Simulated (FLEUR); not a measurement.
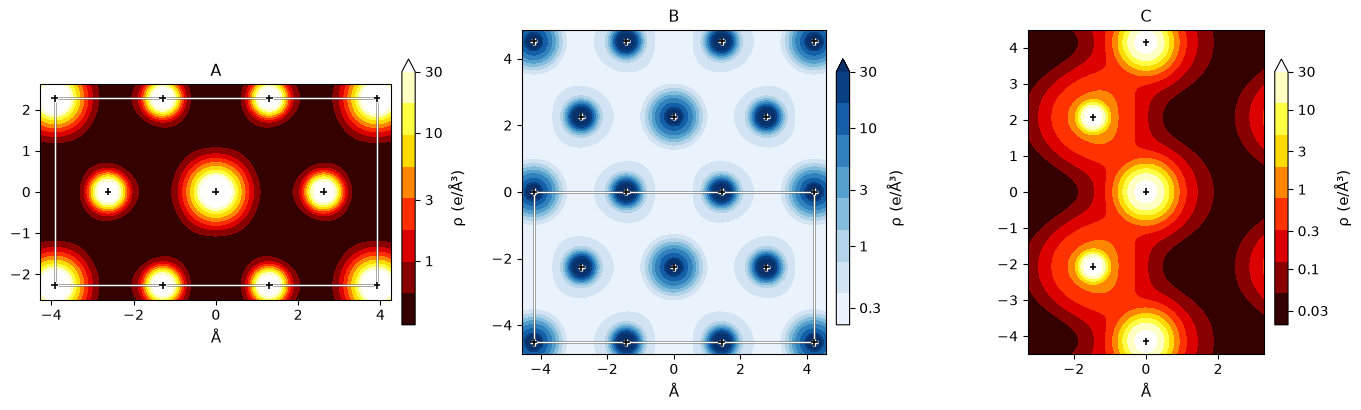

The electron density of 3 systems, each on a plane through atoms (crosses mark nuclei in the plane).

Computed with FLEUR, Kohn-Sham DFT of a periodic cell, PBEsol, all-electron.

System 1: Si2W, the (11̄0) plane of the conventional cell. Space group I4/mmm.

```
CELL_PARAMETERS angstrom
3.21380 0.00000 0.00000
0.00000 3.21380 0.00000
0.00000 0.00000 7.82990
ATOMIC_POSITIONS crystal
W 0.00000 0.00000 0.00000
W 0.50000 0.50000 0.50000
Si 0.00000 0.00000 0.66530
Si 0.50000 0.50000 0.16530
Si 0.00000 0.00000 0.33470
Si 0.50000 0.50000 0.83470
```

System 2: InP, the (011) plane of the conventional cell. Space group F-43m.

```
In P
1.0
     5.86100    0.00000    0.00000
     0.00000    0.00000   -5.86100
     0.00000    5.86100    0.00000
In P
4 4
Direct
  0.50000 0.50000 0.00000
  0.00000 0.50000 0.50000
  0.00000 0.00000 0.00000
  0.50000 0.00000 0.50000
  0.75000 0.75000 0.25000
  0.25000 0.75000 0.75000
  0.25000 0.25000 0.25000
  0.75000 0.25000 0.75000
```

System 3: TiSi2, the (11̄0) plane of the conventional cell. Space group Immm; a cell that goes back to a database of computed crystals (as listed there, or changed since), not necessarily the ambient phase.

Q: Match each panel to its system.

A: Panel A is system 1, Si2W: the plane holds W and Si. Si–W (2.62 Å): ρ at the midpoint is about 0.43 e/Å³. Panel B is system 3, TiSi2: the plane holds Ti and Si. Ti–Si (2.67 Å): ρ at the midpoint is about 0.27 e/Å³. Panel C is system 2, InP: the plane holds In and P. In–P (2.54 Å): the density is about 0.46 e/Å³ at the midpoint.

Timing: 3 timed runs behind this (PBEsol single point; inputs of 2 to 3 atoms) needed 2.6 to 15 min of wall time each, on one thread of various AMD EPYC and Intel Xeon processors. Launch command: `inpgen -f crystal.txt -profile fastHighL; fleur_MPI`. The hosts were shared, so the times are rough.
